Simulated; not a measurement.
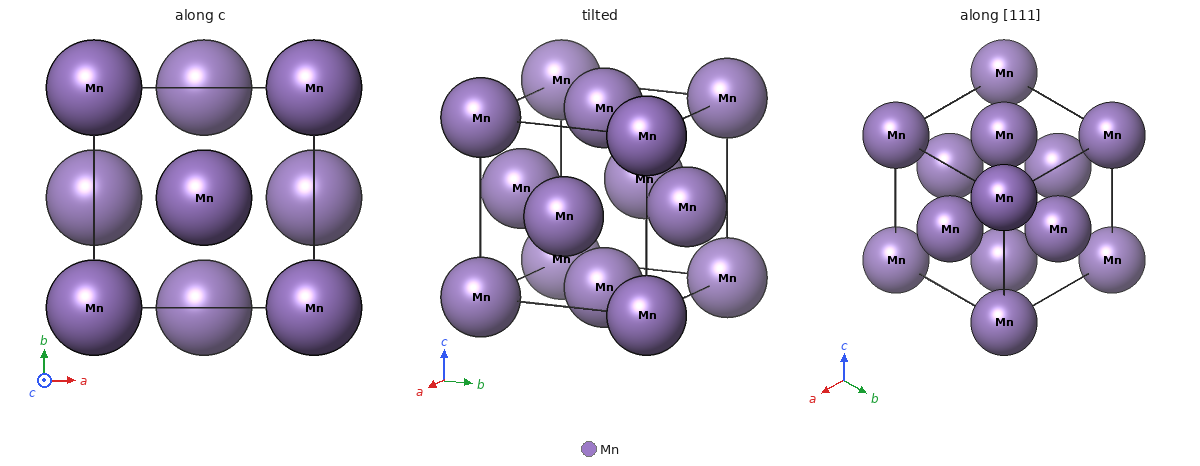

Crystal structure, spheres-only style, seen along the c axis, slightly off an axis and along [111]. The lines enclose the conventional unit cell; boundary atoms appear with their images.

### What is the number of atoms per cell?

4 (manganese), counting shared atoms by their share.

### Identify the Bravais lattice.

Face-centred cubic.

### Which of the 230 space groups is it?

Fm-3m (No. 225), with Mn on 4a.

### Structure type?

Face-centred cubic (Cu type).

Origin of the cell: a structure as deposited in the Crystallography Open Database. Earlier steps of the study may have refined or changed the cell and positions. It was run through an electronic-structure code as a DFT input.

At this level of theory the cell isn't at rest (compressed, at 6 GPa), so its distances can differ from those at equilibrium, the more so the softer the solid.

Run time: the run behind this took 0.87 s (wall time) on 2 threads of Arm Neoverse V2, with a peak memory of 0.25 GiB. The host was shared, and the program was a development build.
